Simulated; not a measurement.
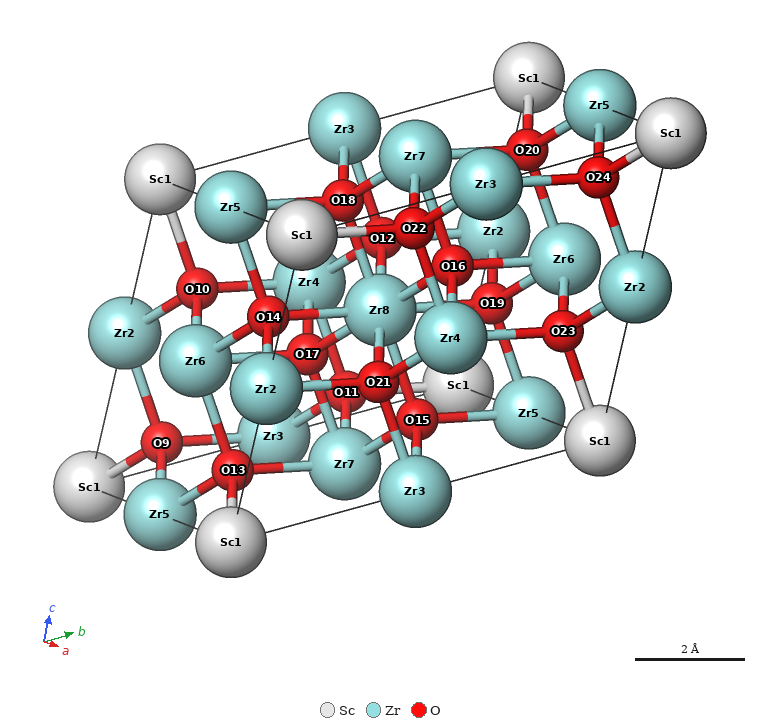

The structure (ball-and-stick view of the cell of the calculation, seen slightly off an axis; atoms are numbered from 1 in the order of the input). Near neighbours in the crystal (not all of them lie inside the picture): Sc has 8 O at 2.20 Å; Zr has 8 O at 2.20 Å; O has 1 Sc at 2.20 Å and 3 Zr at 2.20 Å; O has 4 Zr at 2.20 Å.

**Zr$_{7}$ScO$_{16}$ (charge −1): field-gradient calculation (part 1 of 2)**

- system: Zr$_{7}$ScO$_{16}$ (defect cell, 24 atoms in the cell, total charge −1)
- method: DFT, PBE, plane-wave PAW, default files, scalar-relativistic, no spin polarisation

The structure derives from a Materials Project entry. It belongs to a series of runs on one base structure; here: Sc on a Zr site, charge -1, host positions. Figures and captions count atoms from 1; the log counts them from 0 in places.

Output:
```
Zr: output.efg is read without spin–orbit coupling, which moves field gradients at and beside such atoms by some per cent and up to a factor of two; PAW files take it under magnetization.noncollinear and magnetization.spin_orbit
Engine: dft, aarch64-unknown-linux-gnu
Pseudopotentials: kind: paw
Pseudopotential: Sc, paw, valence charge 11, recommended cutoff 420 eV (normal), Sc.paw
Pseudopotential: Zr, paw, valence charge 12, recommended cutoff 420 eV (normal), Zr.paw
Pseudopotential: O, paw, valence charge 6, recommended cutoff 420 eV (normal), O.paw
Functional definition: PBE
  parameter kappa = 0.804
  parameter beta = 0.06672455060314922
  exchange = pbe_x(kappa = kappa, mu = beta*pi^2/3)
  correlation = pbe_c(beta = beta)
Crystal: 24 atoms, lattice volume = 263.767 Å³
Basis set: ecut = 420 eV, 5065 PW (Γ), exchange–correlation on 100×100×100 points (8 copies of the dense FFT grid, shifted against one another)
Bands: 120, of which v1, the nominal top of the filled ones, is band 96 counted from 1 (95 counted from 0)
Symmetry: 48 space group operations
Space group: Fm-3m (ITA 225), of the structure as read, at distance tolerance 6.4e-5 Å
k-points: 4 of 27
Non-local potential: Sc, projectors of the file, l = 0: 3, l = 1: 2, l = 2: 3, l = 3: 1
Non-local potential: Zr, projectors of the file, l = 0: 3, l = 1: 2, l = 2: 2, l = 3: 2
Non-local potential: O, projectors of the file, l = 0: 2, l = 1: 2, l = 2: 1
PAW form: soft (Blöchl's): semilocal exchange-correlation on the pseudo side does not see the compensation charge
PAW one-centre angular grid: Sc, 590 points (default); XC on 64 Gauss nodes
PAW one-centre angular grid: Zr, 590 points (default); XC on 64 Gauss nodes
PAW one-centre angular grid: O, 110 points (default); XC on 64 Gauss nodes
Initial density: superposition of atomic densities (neutral atoms scaled as one to the charged cell's electrons: chi_scale 0, normalization atom), corrected by the library's trained network
Initial wavefunctions: pseudopotential atomic-orbital guess
Functional: x = pbe(κ = 0.804, μ = 0.2195149727645171), c = pbe(β = 0.06672455060314922)
SCF iter   1: F=—  HF=-40528.592132 eV  |F-HF|=—  |Δ(HF+E_count)|=         —  Δρ=7.21e-3  dr2=1.35e-1  ethr=1.77e-3  ⟨swp⟩=5.5  Hψ=1743  notcnv=0  defer=14
preconditioner: auto → Resta (q_TF=auto, 2.588 Å⁻¹)  ε∞=4.3  [insulator: Δε(μ)=3.182 eV  Ē_g=16.580 eV  σ=0.010 eV  W_gap=1.00  n_scr=64 (ndim 8)  ℏωp=30.3 eV  f_vac=0.028  D(μ)=0.00/eV (n_scr^D=0)  ε∞_Penn≈4.3]
SCF iter   2: F=—  HF=-40528.546926 eV  |F-HF|=—  |Δ(HF+E_count)|=   4.52e-2  Δρ=3.21e-3  dr2=3.13e-2  ethr=7.02e-5  ⟨swp⟩=3.0  Hψ=952  notcnv=0  defer=75
SCF iter   3: F=—  HF=-40528.537817 eV  |F-HF|=—  |Δ(HF+E_count)|=   9.11e-3  Δρ=1.15e-3  dr2=3.19e-3  ethr=1.63e-5  ⟨swp⟩=3.2  Hψ=826  notcnv=0  defer=75
SCF iter   4: F=—  HF=-40528.537665 eV  |F-HF|=—  |Δ(HF+E_count)|=   1.52e-4  Δρ=4.65e-4  dr2=5.18e-4  ethr=1.66e-6  ⟨swp⟩=2.0  Hψ=682  notcnv=0  defer=75
SCF iter   5: F=—  HF=-40528.537844 eV  |F-HF|=—  |Δ(HF+E_count)|=   1.78e-4  Δρ=1.45e-4  dr2=6.33e-5  ethr=2.70e-7  ⟨swp⟩=2.0  Hψ=597  notcnv=0  defer=75
SCF iter   6: F=—  HF=-40528.538084 eV  |F-HF|=—  |Δ(HF+E_count)|=   2.40e-4  Δρ=5.99e-5  dr2=1.10e-5  ethr=3.30e-8  ⟨swp⟩=2.0  Hψ=772  notcnv=0  defer=75
SCF iter   7: F=—  HF=-40528.538093 eV  |F-HF|=—  |Δ(HF+E_count)|=   9.23e-6  Δρ=4.00e-5  dr2=3.41e-6  ethr=5.71e-9  ⟨swp⟩=2.0  Hψ=661  notcnv=0  defer=75
SCF iter   8: F=-40528.538094 eV  HF=-40528.538094 eV  |F-HF|=1.12e-7  |Δ(HF+E_count)|=   1.87e-7  Δρ=4.57e-6  dr2=2.76e-8  ethr=5.21e-11  ⟨swp⟩=13.8  Hψ=3585  notcnv=0
SCF 1 converged in 8 iterations: F = -40528.538094 eV  dr2 = 2.76e-8
  greatest PAW one-centre occupation: 0.998 electrons in one spin orbital (limit 2), on the Sc atom at site 0 (counted from 0), in its partial waves of l = 0
```

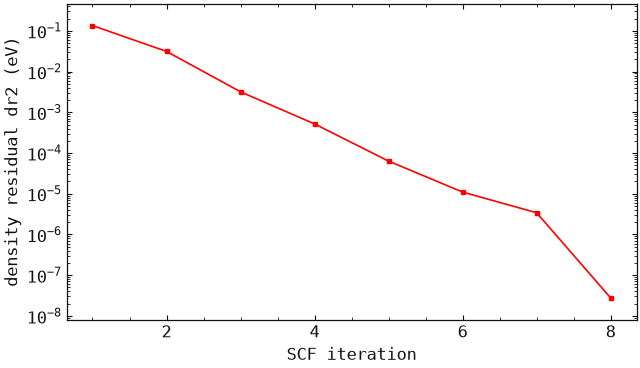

Convergence of the self-consistent field: density residual dr2 against the SCF iteration. The residual falls at every step.

```
SCF converged after 8 iterations
Free energy (F): -40528.538094 eV
Harris-Foulkes:  -40528.538094 eV  (|F-HF|=1.12e-7)
Internal energy: -40528.538094 eV  (E = F + TS)
E sigma→0 (E₀):  -40528.538094 eV
Fermi energy:    13.529761 eV
--- Per-component energies (eV) ---
  E_band       = -558.579861
  E_kinetic    = 5450.328762
  E_local      = -9313.746170  (includes V_loc(G=0)·N_el)
  E_nonlocal   = 1375.427097
  E_hartree    = 3091.216497
  E_xc         = -2449.661260
  E_vxc        = -3015.891601  (∫ρ·V_xc dr)
  E_paw        = -24154.196421  (= ΣΔE_a)
  E_vpaw       = -1237.172182  (= ΣTr[D̂ρ^β])
  E_aug_tail   = 0.040207  (compensation charges beyond the density's cutoff)
  E_ewald      = -14527.946807
  E_smearing   = -0.000000  (= −TS)
  E_closure    = 0.000000  (closes the sum)
  E_deformation_potential = -21.268478  (in the stress; not in F)
  Σ components = -40528.538094   (vs F -40528.538094, Δ=0.00e0)
--- Forces (eV/Å), atoms counted from 1 ---
  atom   1  Sc    -0.00000000     0.00000000    -0.00000000
  atom   2  Zr     0.00000000     0.00000000     0.00000000
  atom   3  Zr     0.00000000    -0.00000000    -0.00000000
  atom   4  Zr     0.00000000    -0.00000000     0.00000000
  atom   5  Zr     0.00000000    -0.00000000     0.00000000
  atom   6  Zr     0.00000000    -0.00000000     0.00000000
  atom   7  Zr     0.00000000     0.00000000    -0.00000000
  atom   8  Zr     0.00000000    -0.00000000    -0.00000000
  atom   9  O      0.29091359     0.29091359     0.29091359
  atom  10  O     -0.29091359    -0.29091359     0.29091359
  atom  11  O     -0.29091359     0.29091359    -0.29091359
  atom  12  O     -0.15355948     0.15355948     0.15355948
  atom  13  O      0.29091359    -0.29091359    -0.29091359
  atom  14  O      0.15355948    -0.15355948     0.15355948
  atom  15  O      0.15355948     0.15355948    -0.15355948
  atom  16  O     -0.15355948    -0.15355948    -0.15355948
  atom  17  O      0.15355948     0.15355948     0.15355948
  atom  18  O     -0.15355948    -0.15355948     0.15355948
  atom  19  O     -0.15355948     0.15355948    -0.15355948
  atom  20  O     -0.29091359     0.29091359     0.29091359
  atom  21  O      0.15355948    -0.15355948    -0.15355948
  atom  22  O      0.29091359    -0.29091359     0.29091359
  atom  23  O      0.29091359     0.29091359    -0.29091359
  atom  24  O     -0.29091359    -0.29091359    -0.29091359
  max |Σ_I F_I| component: 4.44e-16 eV/Å
--- Stress (GPa, compression-positive) ---
        0.066191      -0.000000      -0.000000
       -0.000000       0.066191       0.000000
        0.000000      -0.000000       0.066191
  P = ⅓ Tr σ = 0.0662 GPa (0.662 kbar)
--- PAW observables at the nuclei: V_zz in 10²¹ V/m², potentials from the cell's mean, atoms counted from 1 ---
  atom   1  Sc V_zz =    +0.000000   η = 0.0000   by run symmetry: forbidden   C_q = -0.0000 MHz
            electrostatic potential = -2373.569036 V   contact ρ = 48557.613256 e/Å³
  atom   2  Zr V_zz =    -1.395599   η = 0.9086   by run symmetry: allowed   C_q = +5.9392 MHz
            electrostatic potential = -5925.953363 V   contact ρ = 490526.590916 e/Å³
  atom   3  Zr V_zz =    -1.395599   η = 0.9086   by run symmetry: allowed   C_q = +5.9392 MHz
            electrostatic potential = -5925.953363 V   contact ρ = 490526.590916 e/Å³
  atom   4  Zr V_zz =    -1.395599   η = 0.9086   by run symmetry: allowed   C_q = +5.9392 MHz
            electrostatic potential = -5925.953363 V   contact ρ = 490526.590916 e/Å³
  atom   5  Zr V_zz =    -1.395599   η = 0.9086   by run symmetry: allowed   C_q = +5.9392 MHz
            electrostatic potential = -5925.953363 V   contact ρ = 490526.590916 e/Å³
  atom   6  Zr V_zz =    -1.395599   η = 0.9086   by run symmetry: allowed   C_q = +5.9392 MHz
            electrostatic potential = -5925.953363 V   contact ρ = 490526.590916 e/Å³
  atom   7  Zr V_zz =    -1.395599   η = 0.9086   by run symmetry: allowed   C_q = +5.9392 MHz
            electrostatic potential = -5925.953363 V   contact ρ = 490526.590916 e/Å³
  atom   8  Zr V_zz =    -0.000000   η = 0.0000   by run symmetry: forbidden   C_q = +0.0000 MHz
            electrostatic potential = -5925.762569 V   contact ρ = 490526.536999 e/Å³
  atom   9  O  V_zz =    -0.523575   η = 0.0000   by run symmetry: allowed   C_q = +0.3238 MHz
            electrostatic potential = -628.902466 V   contact ρ = 2156.797152 e/Å³
  atom  10  O  V_zz =    -0.523575   η = 0.0000   by run symmetry: allowed   C_q = +0.3238 MHz
            electrostatic potential = -628.902466 V   contact ρ = 2156.797152 e/Å³
  atom  11  O  V_zz =    -0.523575   η = 0.0000   by run symmetry: allowed   C_q = +0.3238 MHz
            electrostatic potential = -628.902466 V   contact ρ = 2156.797152 e/Å³
  atom  12  O  V_zz =    -0.018644   η = 0.0000   by run symmetry: allowed   C_q = +0.0115 MHz
            electrostatic potential = -628.515344 V   contact ρ = 2156.618565 e/Å³
  atom  13  O  V_zz =    -0.523575   η = 0.0000   by run symmetry: allowed   C_q = +0.3238 MHz
            electrostatic potential = -628.902466 V   contact ρ = 2156.797152 e/Å³
  atom  14  O  V_zz =    -0.018644   η = 0.0000   by run symmetry: allowed   C_q = +0.0115 MHz
            electrostatic potential = -628.515344 V   contact ρ = 2156.618565 e/Å³
  atom  15  O  V_zz =    -0.018644   η = 0.0000   by run symmetry: allowed   C_q = +0.0115 MHz
            electrostatic potential = -628.515344 V   contact ρ = 2156.618565 e/Å³
  atom  16  O  V_zz =    -0.018644   η = 0.0000   by run symmetry: allowed   C_q = +0.0115 MHz
            electrostatic potential = -628.515344 V   contact ρ = 2156.618565 e/Å³
  atom  17  O  V_zz =    -0.018644   η = 0.0000   by run symmetry: allowed   C_q = +0.0115 MHz
            electrostatic potential = -628.515344 V   contact ρ = 2156.618565 e/Å³
  atom  18  O  V_zz =    -0.018644   η = 0.0000   by run symmetry: allowed   C_q = +0.0115 MHz
            electrostatic potential = -628.515344 V   contact ρ = 2156.618565 e/Å³
  atom  19  O  V_zz =    -0.018644   η = 0.0000   by run symmetry: allowed   C_q = +0.0115 MHz
            electrostatic potential = -628.515344 V   contact ρ = 2156.618565 e/Å³
  atom  20  O  V_zz =    -0.523575   η = 0.0000   by run symmetry: allowed   C_q = +0.3238 MHz
            electrostatic potential = -628.902466 V   contact ρ = 2156.797152 e/Å³
  atom  21  O  V_zz =    -0.018644   η = 0.0000   by run symmetry: allowed   C_q = +0.0115 MHz
            electrostatic potential = -628.515344 V   contact ρ = 2156.618565 e/Å³
  atom  22  O  V_zz =    -0.523575   η = 0.0000   by run symmetry: allowed   C_q = +0.3238 MHz
            electrostatic potential = -628.902466 V   contact ρ = 2156.797152 e/Å³
  atom  23  O  V_zz =    -0.523575   η = 0.0000   by run symmetry: allowed   C_q = +0.3238 MHz
            electrostatic potential = -628.902466 V   contact ρ = 2156.797152 e/Å³
  atom  24  O  V_zz =    -0.523575   η = 0.0000   by run symmetry: allowed   C_q = +0.3238 MHz
            electrostatic potential = -628.902466 V   contact ρ = 2156.797152 e/Å³
--- Band table (eV) ---
  k-point 0: bands = ["-36.5183", "-36.3470", "-36.3174", "-36.3174", "-36.3174", "-36.3018", "-36.3018", "-35.9308", "-14.9944", "-14.9944", "-14.9944", "-14.8713", "-14.8407", "-14.8407", "-14.8407", "-14.4857", "-14.4857", "-14.4857", "-14.3988", "-14.3988", "-14.3988", "-14.3682", "-14.3682", "-14.3682", "-14.2573", "-14.2573", "-14.2441", "-14.2441", "-14.2441", "-14.2208", "-14.2208", "-14.2208", "-6.4513", "-5.5340", "-5.5340", "-5.5340", "-5.3562", "-4.8787", "-4.8787", "-4.8787", "-4.4580", "-4.4580", "-4.4580", "-4.2957", "-4.1165", "-4.1165", "-4.1165", "-3.6916", "5.8497", "5.8788", "5.8788", "6.5635", "6.5635", "6.5635", "7.5285", "7.5285", "7.5285", "7.7044", "7.7044", "7.8506", "7.8506", "7.8506", "8.5506", "8.5506", "8.5506", "8.6251", "8.6251", "8.6251", "9.2463", "9.2463", "9.2463", "9.2935", "9.2935", "9.2935", "9.3079", "9.3662", "10.1041", "10.1041", "10.1041", "10.1129", "10.1129", "10.2296", "10.2296", "10.2296", "10.2746", "10.2746", "10.2746", "10.5245", "10.5245", "10.5245", "11.3269", "11.3269", "11.3269", "11.8214", "11.8214", "11.9710", "15.0955", "15.0955", "15.4610", "15.4610", "15.5219", "15.6990", "15.6990", "15.6990", "15.7293", "15.7293", "15.7293", "16.0061", "16.0061", "16.4350", "16.6272", "16.6272", "17.5050", "17.5050", "17.5050", "17.7155", "17.7155", "17.7155", "17.7995", "18.3331"]
  k-point 1: bands = ["-36.5175", "-36.3400", "-36.3251", "-36.3135", "-36.3135", "-36.3057", "-36.3057", "-35.9310", "-14.9224", "-14.9224", "-14.8743", "-14.7986", "-14.7798", "-14.7798", "-14.7359", "-14.5694", "-14.5011", "-14.4753", "-14.4753", "-14.4233", "-14.4233", "-14.3937", "-14.3937", "-14.3832", "-14.3574", "-14.3574", "-14.3489", "-14.2639", "-14.2506", "-14.2506", "-14.2340", "-14.2340", "-6.1049", "-5.5409", "-5.3015", "-5.3015", "-5.1507", "-4.8517", "-4.7548", "-4.7548", "-4.6325", "-4.6250", "-4.6250", "-4.4744", "-4.2935", "-4.2935", "-4.1735", "-3.9242", "6.3745", "6.3990", "6.3990", "6.7948", "6.7948", "7.1313", "7.2749", "7.2749", "7.5091", "7.5091", "7.5295", "7.7791", "7.9545", "7.9545", "8.1411", "8.1411", "8.1460", "8.3238", "8.3644", "8.3644", "8.5025", "8.5370", "8.5370", "8.7447", "9.7227", "9.9811", "9.9811", "10.0760", "10.1413", "10.1413", "10.1844", "10.2395", "10.2395", "10.3247", "10.3254", "10.3254", "10.4189", "10.4899", "10.4899", "10.6981", "10.7368", "10.7368", "10.8376", "10.9044", "10.9044", "11.2426", "11.2426", "11.4050", "15.5096", "15.5096", "15.7045", "15.7045", "15.7802", "15.8444", "15.8444", "15.8784", "15.9016", "15.9016", "15.9131", "16.0795", "16.0795", "16.3008", "16.5843", "16.5843", "17.7665", "17.7665", "17.8167", "17.8860", "17.8860", "17.9547", "17.9852", "18.4474"]
```

Run time: the run behind this (24 atoms in its input) needed 16 s of wall time on one thread of Arm Neoverse V2. The command was `dft run input.yaml --threads 1 --pin off --max-ram 2560MiB --backend cpu --events-out ev --progress --plain --runs-dir out`. The machine was shared, and the program was a development build.
